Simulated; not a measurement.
CaF$_{2}$ (slab)

```cif
data_structure
_symmetry_space_group_name_H-M 'P 1'
_symmetry_Int_Tables_number 1
_cell_length_a 7.7348
_cell_length_b 5.4693
_cell_length_c 21.8011
_cell_angle_alpha 90.000
_cell_angle_beta 90.000
_cell_angle_gamma 90.000
_cell_volume 922.27
loop_
_atom_site_label
_atom_site_type_symbol
_atom_site_fract_x
_atom_site_fract_y
_atom_site_fract_z
_atom_site_occupancy
Ca1 Ca 0.25000 0.50000 0.36695 1
Ca2 Ca 0.75000 0.50000 0.36695 1
F1 F 0.50000 0.75000 0.36695 1
F2 F 0.00000 0.75000 0.36695 1
F3 F 0.50000 0.25000 0.36695 1
F4 F 0.00000 0.25000 0.36695 1
Ca3 Ca 0.50000 0.00000 0.45565 1
Ca4 Ca 0.00000 0.00000 0.45565 1
F5 F 0.75000 0.25000 0.45565 1
F6 F 0.25000 0.25000 0.45565 1
F7 F 0.75000 0.75000 0.45565 1
F8 F 0.25000 0.75000 0.45565 1
Ca5 Ca 0.75000 0.50000 0.54877 1
Ca6 Ca 0.25000 0.50000 0.54877 1
F9 F 0.00000 0.74877 0.54443 1
F10 F 0.50000 0.74877 0.54443 1
F11 F 0.00000 0.25123 0.54443 1
F12 F 0.50000 0.25123 0.54443 1
Ca7 Ca 0.00000 0.00000 0.62668 1
Ca8 Ca 0.50000 0.00000 0.62668 1
F13 F 0.25000 0.23827 0.63481 1
F14 F 0.75000 0.23827 0.63481 1
F15 F 0.25000 0.76173 0.63481 1
F16 F 0.75000 0.76173 0.63481 1
```

Relaxed with some atoms or directions held in place (force components of up to 1.3 eV/Å remain).

Method: DFT PBE+D3(BJ), scalar-relativistic, plane waves, PAW.

Predict the valence pseudo-density and electron localisation function between the atoms.

Ca–F (2.26 Å): the density is about 0.29 e/Å³ at the midpoint; the ELF peaks at about 0.80 in the valence shell of F, 0.6 Å from its nucleus, and drops to about 0.10 between the two atoms: a largely ionic contact.
Ca–F (2.37 Å): ρ is about 0.22 e/Å³ halfway; the ELF is about 0.05 at the midpoint (a largely ionic contact).

Metal or insulator at this level of theory?

It is gapped, with a Kohn–Sham gap of 5.0 eV at the computed k-points (the band edges may lie off the mesh, which would make the gap smaller).

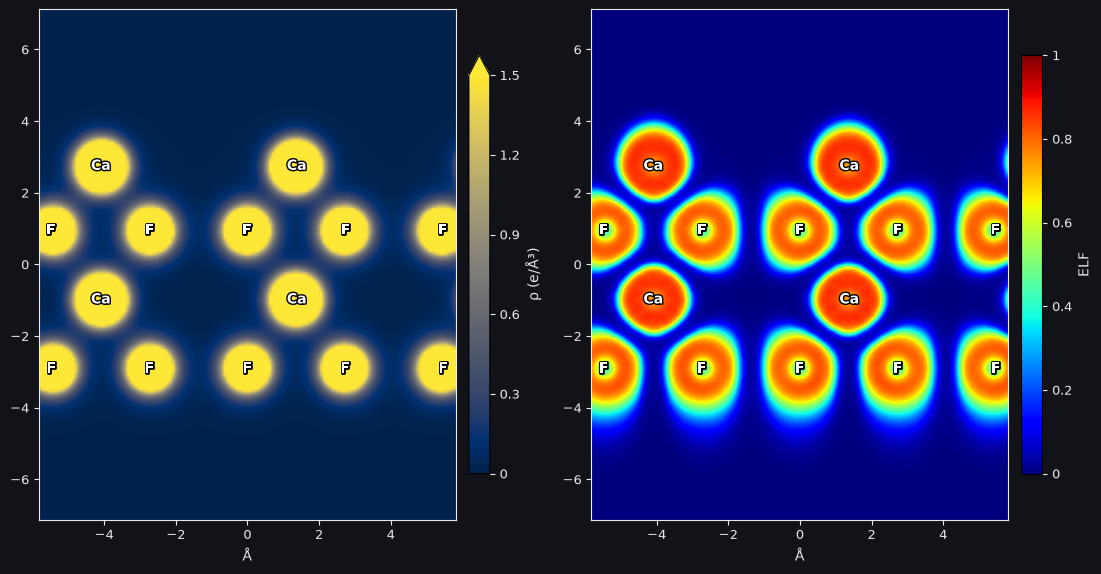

Computed valence pseudo-density and electron localisation function on the (100) plane of the calculation cell, a cut from vacuum to vacuum, in this order. 

The density is the valence pseudo-density of a PAW calculation; it isn't the true density close to the nuclei.

A run of the PBE+D3(BJ) relaxation behind this (24 atoms in its input) took 1.8 min (wall time) on 4 threads of Arm Neoverse V2, with a peak memory of 1.8 GiB. Launch command: `dft run input.yaml --threads 4 --pin off --max-ram 10240MiB --backend cpu --events-out ev --progress --plain --runs-dir out`. The host was shared, so the time is rough. The program was a development build.
